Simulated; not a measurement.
**Geometry relaxation, with input and output: BaTiO3 (part 2 of 2)**

BaTiO3 (Pm-3m, 10 atoms in the cell); DFT with r2SCAN, PAW plane waves, spin-polarised; cutoff 500 eV, 4×4×6 k-mesh, Fermi–Dirac smearing, collinear spins. The structure derives from an entry of the Crystallography Open Database. Ba sits on the octahedral site here and Ti on the 12-fold one, the reverse of the real perovskite.

Geometry of the input (Å; fractional positions):
```
4.1315  4.1315  0.0000
4.1315  -4.1315  0.0000
0.0000  0.0000  4.1315
O  0.0000  0.0000  0.5000
O  0.5000  0.5000  0.5000
O  0.2500  0.2500  0.0000
O  0.7500  0.7500  0.0000
O  0.2500  0.7500  0.0000
O  0.7500  0.2500  0.0000
Ti 0.0000  0.5000  0.5000
Ti 0.5000  0.0000  0.5000
Ba 0.0000  0.0000  0.0000
Ba 0.5000  0.5000  0.0000
```

```
SCF converged after 2 iterations
Stability not checked: this state was not tested for a lower state beside it, because the mixer in use, unlike msr1, does not test its closes by its own steps (another_mixer; see scf.mixing.algorithm and scf.lower_state_search)
Magnetization: 4.8295 μB (42.4147 up, 37.5853 down)
Absolute magnetization: 4.8502 μB (∫|ρ↑−ρ↓|, with the PAW one-centre terms)
Spin contamination: 0.0431 ħ² per cell (⟨S²⟩ above its minimum at these occupations)
Per-site moments (μB) at R_I (Å): [(0.1750826037613796, 0.8521245026250001), (0.17508260376137993, 0.8521245026250001), (0.015261638667853242, 0.8521245026250001), (0.01526163866785312, 0.8521245026249996), (0.015261638667853107, 0.8521245026250001), (0.015261638667853265, 0.8521245026250001), (1.8691520657638139, 1.2050860284427032), (1.8691520657638137, 1.2050860284427032), (0.06483525646566378, 0.8521245026249996), (0.06483525646566386, 0.8521245026250001)]
Free energy (F): -20333.762369 eV
Harris-Foulkes:  -20333.762369 eV  (|F-HF|=4.93e-9)
Internal energy: -20333.643143 eV  (E = F + TS)
E sigma→0 (E₀):  -20333.702756 eV
Entropy (-TS):   -0.119226 eV (-11.923 meV/atom)
Fermi energy:    11.269226 eV
--- Per-component energies (eV) ---
  E_band       = -403.953972
  E_kinetic    = 1976.795197
  E_local      = -4231.282354  (includes V_loc(G=0)·N_el)
  E_nonlocal   = 441.223045
  E_hartree    = 1603.521493
  E_xc         = -948.357768
  E_vxc        = -1209.886960  (∫ρ·V_xc dr)
  E_paw        = -13587.315820  (= ΣΔE_a)
  E_vpaw       = -664.316883  (= ΣTr[D̂ρ^β])
  E_aug_tail   = 0.006601  (compensation charges beyond the density's cutoff)
  E_vtau       = 76.459844  (kinetic-family band-sum trace: ∫τ·v_τ [+ j·A + Jᵃ·Aᵃ] dr)
  E_ewald      = -5587.675809
  E_core_change = -0.557728  (= ΣΔE_core)
  E_smearing   = -0.119226  (= −TS)
  E_closure    = 0.000000  (closes the sum)
  Σ components = -20333.762369   (vs F -20333.762369, Δ=0.00e0)
--- Forces (eV/Å), atoms counted from 1 ---
  atom   1  O      0.00000000     0.00000000     0.00000000
  atom   2  O      0.00000000    -0.00000000     0.00000000
  atom   3  O      0.00000000     0.00000000     0.00000000
  atom   4  O      0.00000000     0.00000000     0.00000000
  atom   5  O      0.00000000    -0.00000000     0.00000000
  atom   6  O      0.00000000     0.00000000     0.00000000
  atom   7  Ti     0.00000000     0.00000000     0.00000000
  atom   8  Ti     0.00000000     0.00000000     0.00000000
  atom   9  Ba     0.00000000    -0.00000000     0.00000000
  atom  10  Ba     0.00000000    -0.00000000     0.00000000
  max |Σ_I F_I| component: 3.04e-28 eV/Å
--- Stress (GPa, compression-positive) ---
       35.128911      -0.000000       0.000000
        0.000000      35.128911       0.000000
        0.000000       0.000000      37.298806
  P = ⅓ Tr σ = 35.8522 GPa (358.522 kbar)
--- Band table (eV; the first three rows and the last of 48) ---
  k-point 0 ↑: bands = ["-49.6910", "-49.6904", "-25.0238", "-25.0238", "-25.0190", "-25.0177", "-25.0166", "-25.0166", "-16.9878", "-16.2438", "-10.5831", "-10.5831", "-9.3499", "-9.2749", "-8.4162", "-6.4534", "-3.0826", "-3.0361", "-3.0361", "-2.8188", "2.6528", "2.6528", "3.9955", "4.7966", "5.9802", "5.9802", "6.6103", "6.6425", "6.6425", "6.9077", "6.9077", "6.9139", "7.0271", "7.0271", "7.4350", "7.8321", "9.3914", "9.3929", "10.0045", "10.3190", "10.9627", "11.3961", "11.3961", "11.4067", "11.5537", "11.5766", "12.1014", "12.1014", "12.3490", "12.5956", "12.5956"]
  k-point 1 ↑: bands = ["-49.6909", "-49.6903", "-25.0235", "-25.0235", "-25.0212", "-25.0195", "-25.0165", "-25.0165", "-16.9059", "-16.1399", "-10.5783", "-10.5783", "-9.6810", "-9.2700", "-9.1124", "-6.9136", "-3.0055", "-3.0055", "-1.8107", "-1.6493", "2.7401", "2.7401", "4.0900", "4.8003", "5.4724", "5.4724", "6.3421", "6.5498", "6.5498", "6.6893", "6.7883", "6.7883", "7.3139", "7.4104", "7.4104", "7.8698", "9.5067", "9.6358", "10.0301", "10.2644", "10.6232", "11.2596", "11.4376", "11.5339", "11.5756", "11.5756", "11.6515", "11.9236", "11.9236", "12.4736", "12.4736"]
  k-point 2 ↑: bands = ["-49.6907", "-49.6902", "-25.0256", "-25.0232", "-25.0230", "-25.0230", "-25.0161", "-25.0161", "-16.7268", "-15.9052", "-10.5687", "-10.5687", "-10.3728", "-10.1870", "-9.2601", "-7.2939", "-2.9429", "-2.9429", "0.5948", "0.8469", "2.9681", "2.9681", "4.2908", "4.7506", "4.7506", "4.8075", "5.9335", "6.2816", "6.2816", "6.3285", "6.4399", "6.6570", "6.6570", "7.8304", "7.8304", "7.9506", "8.8026", "9.2170", "9.7704", "10.0332", "10.0759", "10.1503", "11.5015", "11.5270", "11.5988", "11.5988", "11.9025", "11.9025", "12.3027", "12.3027", "12.8336"]
  k-point 23 ↓: bands = ["-47.6618", "-47.6618", "-22.9025", "-22.9025", "-22.8975", "-22.8975", "-22.8932", "-22.8932", "-16.1388", "-16.1388", "-10.5500", "-10.5500", "-10.3410", "-10.3410", "-8.2615", "-8.2615", "-2.7036", "-2.7036", "2.7386", "2.7386", "2.8139", "2.8139", "4.1934", "4.1934", "5.0340", "5.0340", "6.0284", "6.0284", "6.1367", "6.1367", "7.0945", "7.0945", "7.1059", "7.1059", "7.7395", "7.7395", "8.0228", "8.0228", "11.9746", "11.9746", "12.6076", "12.6076", "13.1612", "13.1612", "13.1718", "13.1718", "13.7308", "13.7308", "14.1911", "14.1911", "16.1379"]
--- Relaxed structure (1 steps of the walk, 1 accepted, 0 SCFs on fresh bases) ---
  F+E_penalty+E_count = -20333.76236896 eV   max|allowed force component| = 1.821e-28 eV/Å
  atoms:
    - { symbol: O, position: [0.0, 0.0, 0.5] }
    - { symbol: O, position: [0.5, 0.5, 0.5] }
    - { symbol: O, position: [0.25, 0.25, 0.0] }
    - { symbol: O, position: [0.7500000000000001, 0.7500000000000001, 0.0] }
    - { symbol: O, position: [0.25, 0.75, 0.0] }
    - { symbol: O, position: [0.75, 0.25, 0.0] }
    - { symbol: Ti, position: [0.0, 0.5, 0.5] }
    - { symbol: Ti, position: [0.5, 0.0, 0.5] }
    - { symbol: Ba, position: [0.0, 0.0, 0.0] }
    - { symbol: Ba, position: [0.5, 0.5, 0.0] }
--- Löwdin populations: 10 sites ---
  site symbol       q [e]    m [muB]
     0      O      7.0495     0.1717
     1      O      7.0495     0.1717
     2      O      7.0444     0.0131
     3      O      7.0444     0.0131
     4      O      7.0444     0.0131
     5      O      7.0444     0.0131
     6     Ti     10.7866     2.1022
     7     Ti     10.7866     2.1022
     8     Ba      7.5073     0.1000
     9     Ba      7.5073     0.1000
  spilling = 0.014197 (of n_electrons = 80.000000)
--- Bader charges: 10 sites ---
  site symbol  charge [e]  shift [e]    m [muB]
     0      O     -1.1365     0.0027     0.2070
     1      O     -1.1365     0.0027     0.2070
     2      O     -1.1289     0.0027     0.0518
     3      O     -1.1289     0.0027     0.0518
     4      O     -1.1289     0.0027     0.0518
     5      O     -1.1289     0.0027     0.0518
     6     Ti      1.5204     0.0000     2.0025
     7     Ti      1.5204     0.0000     2.0025
     8     Ba      1.8740     0.0082     0.1016
     9     Ba      1.8740     0.0082     0.1016
  estimated error of the sums over rays = 4.5e-4 e
```

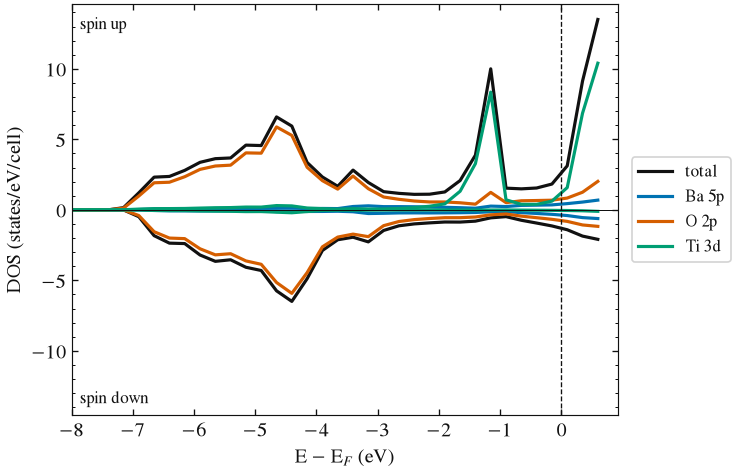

Figure 1. Density of states (projected on Löwdin-orthogonalised atomic shells), with energies from the Fermi level. There are states at the Fermi level: a metal at this level of theory. The curves stop near 0.6 eV above the Fermi level, where the computed bands end.

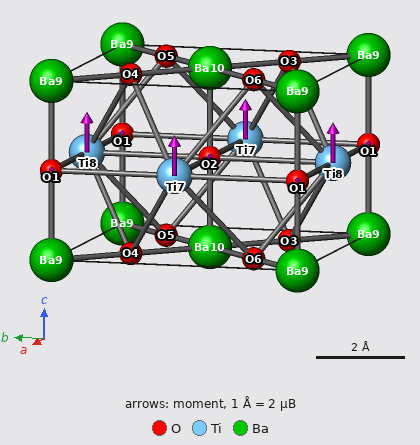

Figure 2. Magnetic moments of the sites as pink arrows (ball-and-stick view of the cell of the calculation, seen slightly off an axis; atoms are numbered from 1 in the order of the input); small moments hardly show. The run is collinear, so the axis drawn is arbitrary. Site moments: Ti7, Ti8 (1.87 μB); O1, O2 (0.18 μB); Ba9, Ba10 (0.06 μB). They are counted near the atoms and needn't add up to the moment of the cell.

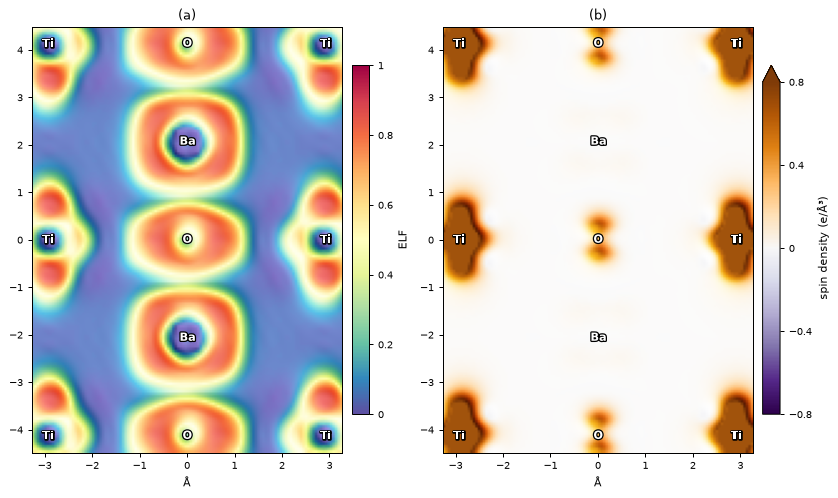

Figure 3. (a) ELF; (b) spin density (up minus down) on the (010) plane of the calculation cell with its axes reversed. The plane passes through O, Ti and Ba nuclei. Ba–O (2.07 Å): the ELF peaks at about 0.75 in the valence shell of O, 0.5 Å from its nucleus, and drops to about 0.35 between the two atoms. The strong features right at Ti and Ba lie inside the PAW spheres (semicore, d or f shells) and say nothing about bonding. The cell of the calculation (10 atoms) carries 4.8 μB net. In a PAW calculation such maps are meaningful between the atoms, not at the nuclei.

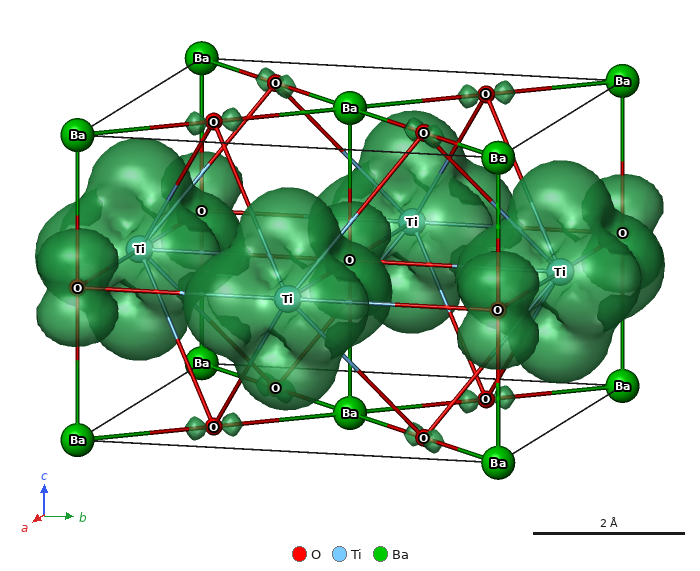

Figure 4. Isosurfaces of the spin density (up minus down) at +0.04 (green) and −0.04 e/Å³ (red), seen slightly off an axis. Sticks mark near contacts. The outline is the calculation cell with its axes reversed. The cell of the calculation (10 atoms) carries 4.8 μB net. Only one sign reaches the isovalue.

### Key numbers

```csv
quantity,value
outcome,converged
space group (tolerance 0.01 Å),Pm-3m (221)
electrons treated,80
free energy,−20333.7624 eV
Fermi energy,11.269 eV
net moment of the cell,4.83 μB
integrated absolute moment,4.85 μB
pressure,35.85 GPa
final volume,141.04 Å³
electronic character,metal
largest force (length of the vector),under 0.001 eV/Å
hardware,"2 threads of Intel Xeon @ 2.50GHz (Skylake/Cascade Lake), 256 GiB of memory available, shared host"
wall time,3 min (CPU time 6 min)
peak memory,1.1 GiB
```

### Notes

The input already met the tolerances, so nothing moved. Warnings of the run: the SCF threshold is looser than advised for the printed stress. The cell is under a pressure of 36 GPa at this level, so it is not at its volume of zero pressure.

### Notes

Warnings of the run: the SCF threshold is looser than advised for the printed stress. The cell is under a pressure of 36 GPa at this level, so it is not at its volume of zero pressure.
